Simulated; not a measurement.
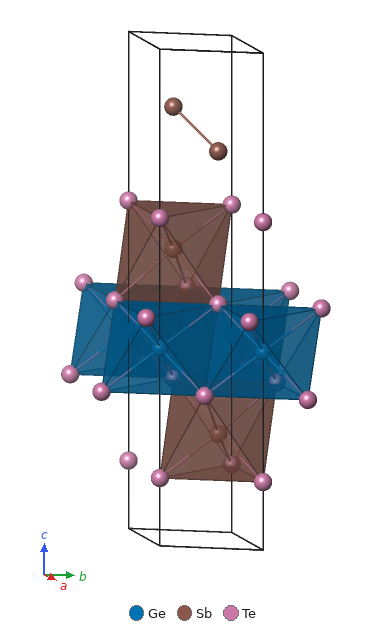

The figure gives a polyhedral picture of the atoms, viewed slightly off an axis. The lines enclose the simulation cell; boundary atoms appear with their images. Some atoms of the next cells are drawn as well. Cell: a = 4.330 Å, b = 4.330 Å, c = 20.649 Å, α = 90.00°, β = 90.00°, γ = 60.00°.

Summary of the structure:

The material is GeSb4Te4. Atoms per cell: 9 (1 Ge, 4 Sb, 4 Te). With all contacts inside bonding distance counted, the coordination numbers are Ge 6, Sb 3 to 6 (mean 4.5) and Te 3 to 6 (mean 4.5).

The model was built from a structure listed in the Materials Project. The crystal was then opened or pressed together across a cut. An electronic-structure calculation with the program was run on it.

Cost: the PBE single point behind this (9 atoms in its input) took 18 s of wall time on 2 threads of AMD EPYC 9R45 (Zen 5), with a peak memory of 0.98 GiB. The host was shared, so the time is rough. The program was a development build.
